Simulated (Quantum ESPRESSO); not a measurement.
# Run report: Hf, band-structure run (part 2 of 2)

Continued. System: Hf (Im-3m, 1 atom in the cell). Method: Kohn-Sham DFT of a periodic cell, LDA, PseudoDojo 0.4.1 SR LDA standard, no spin polarisation (Quantum ESPRESSO 7.5); cutoff 789.13 eV, 10×10×10 k-mesh, fermi-dirac of 0.05 eV. The structure derives from an entry of the Crystallography Open Database.

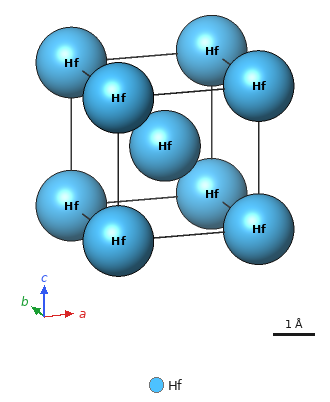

Figure 1. The structure (spheres-only view of the cell 2 times as large as that of the calculation, set on its symmetry axes, seen slightly off an axis).

Log, continued:
```
   -48.5383 -17.0917 -16.9448 -16.8967   7.8889  14.0458  14.0639  15.5922
    15.7644  17.8171  26.8070  28.0755

          k = 0.5196 0.3464 0.3464 (  1193 PWs)   bands (ev):

   -48.5038 -17.2831 -17.2831 -16.9887  11.7870  12.6723  12.6723  17.8657
    17.8657  19.0637  23.3637  23.3637

          k =-0.0000-0.1732 0.3464 (  1179 PWs)   bands (ev):

   -48.5220 -17.2970 -17.0169 -16.8947   9.1041  13.3582  13.5215  15.9513
    17.3000  17.9001  24.8272  27.0637

          k = 0.0866-0.0866 0.3464 (  1185 PWs)   bands (ev):

   -48.5239 -17.2290 -17.0134 -16.9326   8.9609  13.4220  13.9339  15.4011
    16.7906  17.9831  25.2651  28.3957

          k = 0.0000-0.2598 0.4330 (  1182 PWs)   bands (ev):

   -48.5087 -17.4585 -17.0743 -16.8925   9.9949  13.1403  13.2761  16.3170
    18.0378  19.1055  23.3271  25.2576

          k = 0.0866-0.1732 0.4330 (  1188 PWs)   bands (ev):

   -48.5094 -17.3771 -17.0952 -16.9385  10.1054  12.7975  13.6304  15.8743
    17.7044  18.6390  23.8919  26.9200

          k =-0.8660-0.3464-0.3464 (  1176 PWs)   bands (ev):

   -48.5036 -17.5191 -17.0961 -16.8916  10.2208  13.0036  13.5746  16.1887
    18.4368  20.1544  22.4036  24.6987

          k =-0.7794-0.2598-0.3464 (  1179 PWs)   bands (ev):

   -48.5004 -17.4684 -17.1475 -16.9379  10.6963  12.8730  13.3047  15.9736
    18.2473  20.3096  22.2373  25.5266

          k =-0.6928-0.1732-0.3464 (  1190 PWs)   bands (ev):

   -48.4992 -17.4122 -17.2068 -16.9538  11.1394  12.3182  13.3577  16.4093
    17.4987  20.5228  22.2133  25.5836

          k =-0.6928-0.2598-0.2598 (  1188 PWs)   bands (ev):

   -48.4953 -17.4078 -17.2703 -16.9562  11.5949  12.5311  12.7161  16.7047
    17.8878  20.8175  22.0368  24.2172

          k = 0.3464 0.3464 0.3464 (  1181 PWs)   bands (ev):

   -48.5066 -17.3645 -17.0736 -17.0736  11.8658  12.4164  12.4164  17.9056
    17.9056  19.8134  22.1154  24.9048

          k = 0.4330 0.4330 0.3464 (  1186 PWs)   bands (ev):

   -48.5046 -17.2960 -17.1770 -17.0807  12.1411  12.3900  12.7724  17.9299
    18.0492  18.6839  23.0704  24.3367

          k = 0.0000 0.0000 0.3464 (  1192 PWs)   bands (ev):

   -48.5259 -17.1252 -17.0063 -17.0063   8.7557  14.0928  14.5179  14.5179
    15.8612  18.0471  25.7894  29.3251

          k =-0.0000-0.0866 0.4330 (  1181 PWs)   bands (ev):

   -48.5105 -17.2743 -17.0811 -17.0282   9.8862  13.0150  14.3792  15.0998
    17.0859  17.8064  24.9853  28.5266

          k = 0.0000-0.1732 0.5196 (  1181 PWs)   bands (ev):

   -48.4981 -17.4149 -17.1407 -17.0215  10.7689  12.4916  14.1040  15.3477
    18.2054  18.8610  23.6683  26.5454

          k = 0.0866-0.0866 0.5196 (  1180 PWs)   bands (ev):

   -48.4972 -17.3557 -17.1723 -17.0589  10.8540  12.2932  14.3721  15.6360
    17.3565  18.5940  24.3785  26.7295

          k =-0.8660-0.2598-0.2598 (  1184 PWs)   bands (ev):

   -48.4933 -17.4687 -17.1632 -17.0179  10.9870  12.5467  13.9944  15.0930
    19.2939  19.9537  22.1166  25.2105

          k =-0.7794-0.1732-0.2598 (  1185 PWs)   bands (ev):

   -48.4889 -17.4143 -17.2383 -17.0577  11.4135  12.0336  13.8602  16.0041
    18.2208  20.4573  22.2221  24.7310

          k =-0.6928-0.1732-0.1732 (  1180 PWs)   bands (ev):

   -48.4854 -17.3504 -17.3504 -17.0601  11.8214  11.8214  13.3540  17.5288
    17.5288  20.9361  22.7265  22.7265

          k =-0.0000-0.0000 0.5196 (  1192 PWs)   bands (ev):

   -48.4964 -17.2751 -17.1591 -17.1591  10.7371  12.3136  15.3182  15.3182
    17.3005  17.3048  25.9294  27.1326

          k = 0.0000-0.0866 0.6062 (  1188 PWs)   bands (ev):

   -48.4849 -17.3613 -17.2213 -17.1758  11.2483  11.7145  15.5623  15.5648
    18.0487  18.6311  24.0495  25.0380

          k =-0.8660-0.1732-0.1732 (  1196 PWs)   bands (ev):

   -48.4805 -17.4058 -17.2448 -17.1698  11.3008  11.6102  15.3848  15.5498
    19.7174  19.8270  21.7293  23.7438

          k =-0.7794-0.0866-0.1732 (  1192 PWs)   bands (ev):

   -48.4773 -17.3677 -17.3035 -17.1908  11.3190  11.3340  15.2367  17.1874
    18.3114  20.3878  22.0720  23.1021

          k = 0.0000 0.0000 0.6928 (  1204 PWs)   bands (ev):

   -48.4743 -17.3293 -17.2855 -17.2855  11.1074  11.1623  17.0528  17.0528
    18.1823  18.7803  23.1989  23.1989

          k =-0.8660-0.0866-0.0866 (  1196 PWs)   bands (ev):

   -48.4702 -17.3542 -17.3098 -17.2894  10.9592  10.9856  17.3379  17.5225
    19.5348  19.9858  21.1675  21.8938

          k =-0.8660-0.8660-0.8660 (  1168 PWs)   bands (ev):

   -48.4662 -17.3343 -17.3343 -17.3343  10.7678  10.7678  19.4669  19.4669
    19.4669  19.9998  19.9998  19.9998

     the Fermi energy is    13.1307 ev

!    total energy              =    -112.87260082 Ry
     estimated scf accuracy    <          9.0E-11 Ry
     smearing contrib. (-TS)   =      -0.00109824 Ry
     internal energy E=F+TS    =    -112.87150258 Ry

     The total energy is F=E-TS. E is the sum of the following terms:
     one-electron contribution =     -22.56292330 Ry
     hartree contribution      =      14.70196545 Ry
     xc contribution           =     -28.19195340 Ry
     ewald contribution        =     -76.81859133 Ry

     convergence has been achieved in   7 iterations

     Forces acting on atoms (cartesian axes, Ry/au):

     atom    1 type  1   force =     0.00000000    0.00000000    0.00000000

     Total force =     0.000000     Total SCF correction =     0.000000

     Computing stress (Cartesian axis) and pressure

          total   stress  (Ry/bohr**3)                   (kbar)     P=     -134.86
  -0.00091676   0.00000000   0.00000000         -134.86        0.00        0.00
   0.00000000  -0.00091676   0.00000000            0.00     -134.86        0.00
   0.00000000   0.00000000  -0.00091676            0.00        0.00     -134.86

=------------------------------------------------------------------------------=
   JOB DONE.
=------------------------------------------------------------------------------=
```

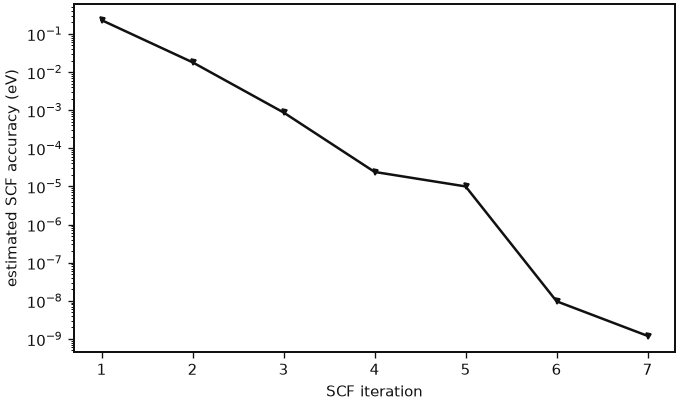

Figure 2. Convergence of the self-consistent field: estimated SCF accuracy against the iteration. The field takes 7 iterations in all.

The run was set up as follows.

Input file:
```
&CONTROL
  calculation = 'scf'
  prefix = 'pwscf'
  outdir = './tmp'
  pseudo_dir = './pseudo'
  tprnfor = .true.
  tstress = .true.
  disk_io = 'low'
/
&SYSTEM
  ibrav = 0
  nat = 1
  ntyp = 1
  ecutwfc = 58
  nbnd = 12
  occupations = 'smearing'
  smearing = 'fd'
  degauss = 0.00367493
/
&ELECTRONS
  conv_thr = 2d-10
  electron_maxstep = 120
  mixing_beta = 0.5
/
ATOMIC_SPECIES
Hf   178.4900 Hf.upf
CELL_PARAMETERS bohr
  -3.4109556549    3.4109556549    3.4109556549
   3.4109556549   -3.4109556549    3.4109556549
   3.4109556549    3.4109556549   -3.4109556549
ATOMIC_POSITIONS bohr
Hf     0.0000000000    0.0000000000    0.0000000000
K_POINTS automatic
10 10 10 0 0 0
```

File bands.in:
```
&CONTROL
  calculation = 'bands'
  prefix = 'pwscf'
  outdir = './tmp'
  pseudo_dir = './pseudo'
  disk_io = 'low'
  verbosity = 'high'
/
&SYSTEM
  ibrav = 0
  nat = 1
  ntyp = 1
  ecutwfc = 58
  nbnd = 12
  occupations = 'smearing'
  smearing = 'fd'
  degauss = 0.00367493
/
&ELECTRONS
  conv_thr = 1d-08
  electron_maxstep = 120
  mixing_beta = 0.5
  diago_full_acc = .true.
/
ATOMIC_SPECIES
Hf   178.4900 Hf.upf
CELL_PARAMETERS bohr
  -3.4109556549    3.4109556549    3.4109556549
   3.4109556549   -3.4109556549    3.4109556549
   3.4109556549    3.4109556549   -3.4109556549
ATOMIC_POSITIONS bohr
Hf     0.0000000000    0.0000000000    0.0000000000
K_POINTS crystal
60
 0.0000000000  0.0000000000  0.0000000000 1
 0.0416666667 -0.0416666667  0.0416666667 1
 0.0833333333 -0.0833333333  0.0833333333 1
 0.1250000000 -0.1250000000  0.1250000000 1
 0.1666666667 -0.1666666667  0.1666666667 1
 0.2083333333 -0.2083333333  0.2083333333 1
 0.2500000000 -0.2500000000  0.2500000000 1
 0.2916666667 -0.2916666667  0.2916666667 1
 0.3333333333 -0.3333333333  0.3333333333 1
 0.3750000000 -0.3750000000  0.3750000000 1
 0.4166666667 -0.4166666667  0.4166666667 1
 0.4583333333 -0.4583333333  0.4583333333 1
 0.5000000000 -0.5000000000  0.5000000000 1
 0.4375000000 -0.4375000000  0.5000000000 1
 0.3750000000 -0.3750000000  0.5000000000 1
 0.3125000000 -0.3125000000  0.5000000000 1
 0.2500000000 -0.2500000000  0.5000000000 1
 0.1875000000 -0.1875000000  0.5000000000 1
 0.1250000000 -0.1250000000  0.5000000000 1
 0.0625000000 -0.0625000000  0.5000000000 1
 0.0000000000  0.0000000000  0.5000000000 1
 0.0000000000  0.0000000000  0.4444444444 1
 0.0000000000  0.0000000000  0.3888888889 1
 0.0000000000  0.0000000000  0.3333333333 1
 0.0000000000  0.0000000000  0.2777777778 1
 0.0000000000  0.0000000000  0.2222222222 1
 0.0000000000  0.0000000000  0.1666666667 1
 0.0000000000  0.0000000000  0.1111111111 1
 0.0000000000  0.0000000000  0.0555555556 1
 0.0000000000  0.0000000000  0.0000000000 1
 0.0227272727  0.0227272727  0.0227272727 1
 0.0454545455  0.0454545455  0.0454545455 1
 0.0681818182  0.0681818182  0.0681818182 1
 0.0909090909  0.0909090909  0.0909090909 1
 0.1136363636  0.1136363636  0.1136363636 1
 0.1363636364  0.1363636364  0.1363636364 1
 0.1590909091  0.1590909091  0.1590909091 1
 0.1818181818  0.1818181818  0.1818181818 1
 0.2045454545  0.2045454545  0.2045454545 1
 0.2272727273  0.2272727273  0.2272727273 1
 0.2500000000  0.2500000000  0.2500000000 1
 0.2708333333  0.1875000000  0.2708333333 1
 0.2916666667  0.1250000000  0.2916666667 1
 0.3125000000  0.0625000000  0.3125000000 1
 0.3333333333  0.0000000000  0.3333333333 1
 0.3541666667 -0.0625000000  0.3541666667 1
 0.3750000000 -0.1250000000  0.3750000000 1
 0.3958333333 -0.1875000000  0.3958333333 1
 0.4166666667 -0.2500000000  0.4166666667 1
 0.4375000000 -0.3125000000  0.4375000000 1
 0.4583333333 -0.3750000000  0.4583333333 1
 0.4791666667 -0.4375000000  0.4791666667 1
 0.5000000000 -0.5000000000  0.5000000000 1
 0.2500000000  0.2500000000  0.2500000000 1
 0.2083333333  0.2083333333  0.2916666667 1
 0.1666666667  0.1666666667  0.3333333333 1
 0.1250000000  0.1250000000  0.3750000000 1
 0.0833333333  0.0833333333  0.4166666667 1
 0.0416666667  0.0416666667  0.4583333333 1
 0.0000000000  0.0000000000  0.5000000000 1
```

Run as:
```bash
OMP_NUM_THREADS=1 pw.x -in pw.in > pw.out
OMP_NUM_THREADS=1 pw.x -in bands.in > bands.out
```

Results in brief:

- outcome: converged
- space group (tolerance 0.01 Å): Im-3m (229)
- electrons treated: 12
- free energy: −1535.7100 eV
- Fermi energy of the self-consistent step: 13.131 eV
- gap on the k-point mesh: none (metallic)
- pressure: −13.49 GPa
- largest force (length of the vector): under 0.001 eV/Å
- hardware: 1 thread of AMD EPYC (Zen 4), 16 GiB of memory available, shared host
- wall time: 8.8 s
- peak memory: 0.09 GiB

Remarks:

Spin–orbit coupling is left out, which matters for Hf. The cell is under a tension of 13.5 GPa at this level, so it is not at its equilibrium volume.
